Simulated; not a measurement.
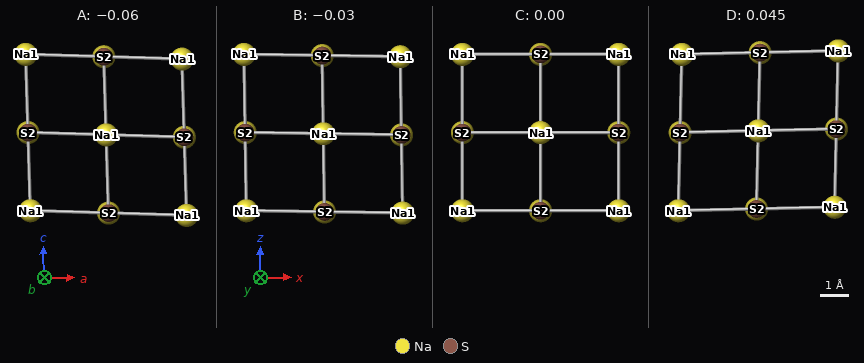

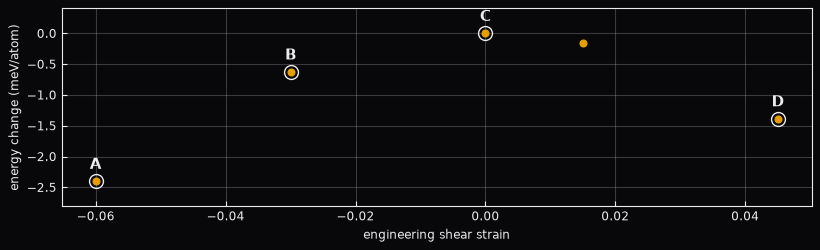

Energy scan for crystalline NaS (Fm-3m), in which the cell is strained in shear in the xz plane, with the atoms kept at their fractional coordinates. x, y and z are the Cartesian axes of the input. The lettered frames are marked on the plot. The picture is a ball-and-stick view of the conventional cell (4 times the calculation's cell), seen along the b axis. Lengths and directions refer to the drawn axes.

Level of theory: DFT PBE, scalar-relativistic, plane waves, PAW. Settings: plane-wave cutoff 420 eV; k-point mesh 14 × 14 × 14; occupations gaussian; smearing width 0.15 eV; collinear spin. Energies (free energies at the smearing named) are counted from the cell as listed in its source, which wasn't relaxed.

### What does the scan show?

The lowest computed point lies at the strain −0.06 (−2.40 meV/atom). A local maximum lies at 0.00 (0.00 meV/atom). The energy is still falling at the end of the range, so the minimum along this coordinate lies there or beyond. At the ends of the scan the energy is −2.40 meV/atom (−0.06) and −1.39 meV/atom (0.045). The distortion takes the space group from Fm-3m to Immm. At the strain −0.06 the cell of the drawing goes a 5.740 → 5.743 Å, c 5.740 → 5.743 Å, β 90.0° → 93.4°.

Timing: 5 of the runs behind this (PBE single point; inputs of 2 atoms) took 5.2 to 23 s of wall time each (median 21 s), on one thread (processor not recorded). The program was a development build.
